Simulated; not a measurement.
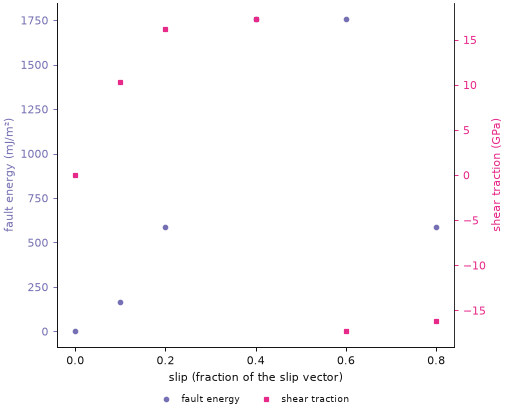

The picture above shows the fault energy and shear traction against slip for Ta₂C, space group P-3m1 (No. 164).

Cell as given: a = 3.110 Å, b = 3.110 Å, c = 9.885 Å, α = 90.00°, β = 90.00°, γ = 60.00°; 6 atoms.

Method: rigid slide of a crystal across a plane by tilting cell vector c, one fault a cell, unrelaxed, by plane-wave density functional theory with PAW datasets, free energies less that of the undisturbed cell; scalar-relativistic. Level: r2SCAN, no spin polarisation.

```json
{"setting": "wave cutoff", "value": "500 eV"}
{"setting": "k mesh", "value": "17×17×5"}
{"setting": "occupations", "value": "Gaussian"}
{"setting": "smearing width", "value": "0.15 eV"}
{"setting": "k shift", "value": "(0, 0, 0) (mesh steps)"}
{"setting": "start", "value": "relaxed"}
{"setting": "height of the cut", "value": "0 (fraction of cell vector c)"}
{"setting": "slip vector", "value": "(1, 0) (multiples of cell vectors a and b)"}
```

The points at slip 0.6 and 0.8 follow from computed ones by symmetry.

Tabulate the plotted points.

```json
{"slip (fraction of the slip vector)": "0.0", "fault energy (mJ/m²)": "0.0", "shear traction (GPa)": "0.00"}
{"slip (fraction of the slip vector)": "0.1", "fault energy (mJ/m²)": "163.5", "shear traction (GPa)": "10.30"}
{"slip (fraction of the slip vector)": "0.2", "fault energy (mJ/m²)": "585.7", "shear traction (GPa)": "16.18"}
{"slip (fraction of the slip vector)": "0.4", "fault energy (mJ/m²)": "1758.6", "shear traction (GPa)": "17.33"}
{"slip (fraction of the slip vector)": "0.6", "fault energy (mJ/m²)": "1758.6", "shear traction (GPa)": "-17.33"}
{"slip (fraction of the slip vector)": "0.8", "fault energy (mJ/m²)": "585.7", "shear traction (GPa)": "-16.18"}
```

Time and hardware: 4 of the runs behind this (r2SCAN single point; inputs of 6 atoms) took 45 s to 4.7 min of wall time each, on 2 threads of Intel Xeon at 2.5 GHz (Skylake/Cascade Lake). Launch command: `dft run input.yaml --threads 2 --pin off --max-ram 5120MiB --backend cpu --events-out ev --progress --plain --runs-dir out`. The hosts were shared, so the times are rough. The program was a development build.
